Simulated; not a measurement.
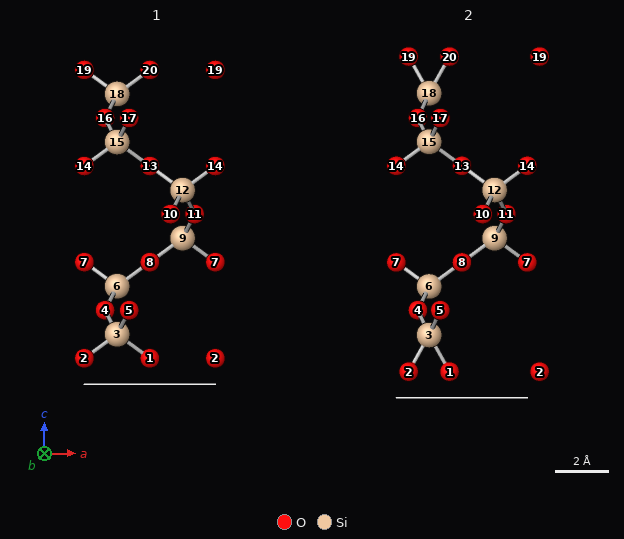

Two geometries of a slab of composition Si₃O₇ (cut from the I-42d phase), drawn at one scale. One is the start of a relaxation, the other its converged end. Style: ball-and-stick. Shown: the cell of the calculation, outlined in the plane, without the vacuum (origin shifted), along the b axis.

All numbers below come from DFT PBE, scalar-relativistic, plane waves, PAW. (plane-wave cutoff 420 eV; k-point mesh 5 × 5 × 1; occupations gaussian; smearing width 0.05 eV; no spin polarisation; dipole correction; atoms relaxed in a fixed cell; force threshold 0.02 eV/Å; at most 60 steps)

Q: Which of the two is the end point?

A: Structure 2 is the relaxed one. Case: (0 0 1) slab, atoms relaxed. The slab is the (0 0 1) face of SiO2. Over 9 geometry steps the energy falls by 2.429 eV per cell of the calculation. Largest force component: 0.65 eV/Å at the start, 0.0041 eV/Å at the end. The largest moves relative to the structure's centre, 0.73 Å, are those of O1, O2, O19 and O20. O1 goes at 45° to the normal (−c side). By element the largest moves are O 0.73 Å, Si 0.03 Å. The cell doesn't change. Among the contacts that change: O19–O20 2.678 → 1.642 Å. Bond angles that change, for instance: O1–Si3–O2 110.9° → 60.5°, O1–Si3–O4 108.8° → 121.4°, O1–Si3–O5 108.8° → 119.6°. The run took 6.7 min on 2 threads of Arm Neoverse V2 (shared host), peak memory 1.2 GiB.
